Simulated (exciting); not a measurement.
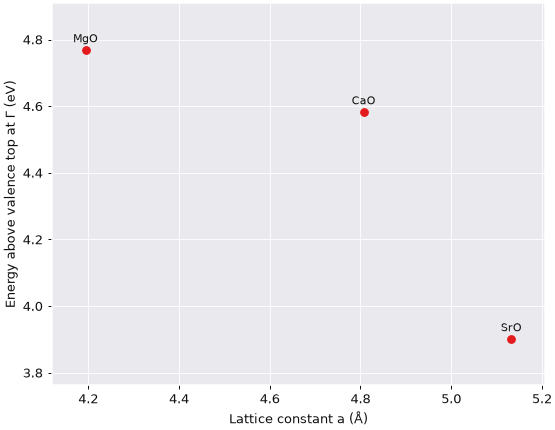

Lowest conduction level at Γ, counted from the valence-band top at Γ, for three rocksalt crystals against the lattice constant, each in its database cell. All by exciting with PBEsol, without spin-orbit coupling, no moments; potentials: all-electron LAPW+lo, shipped species files, valence relativity iora*.

Q: How does the value at Γ change from Mg to Sr?

A: MgO 4.77, CaO 4.58 and SrO 3.90 eV: it falls at each step to the heavier element.

| compound | a (Å) | k mesh | Γ (eV) | smallest gap found (eV) |
| --- | --- | --- | --- | --- |
| MgO | 4.194 | 11×11×11 | 4.77 | 4.77 |
| CaO | 4.807 | 10×10×10 | 4.58 | 3.56 |
| SrO | 5.133 | 9×9×9 | 3.90 | 3.21 |

LDA, GGA and most meta-GGA functionals understate gaps. MgO and CaO: the cell is a database's computed one. The cells aren't all at rest for this functional, so they lie at different pressures. In CaO and SrO the smallest gap lies off the points plotted.

Timing: 3 timed runs behind this (PBEsol band structure; inputs of 2 atoms) took 3.4 to 5.6 min of wall time each, on one thread of Arm Neoverse V1 or Arm Neoverse V2. Launch command: `OMP_NUM_THREADS=1 exciting_smp`. The hosts were shared with other jobs, which can slow a run.
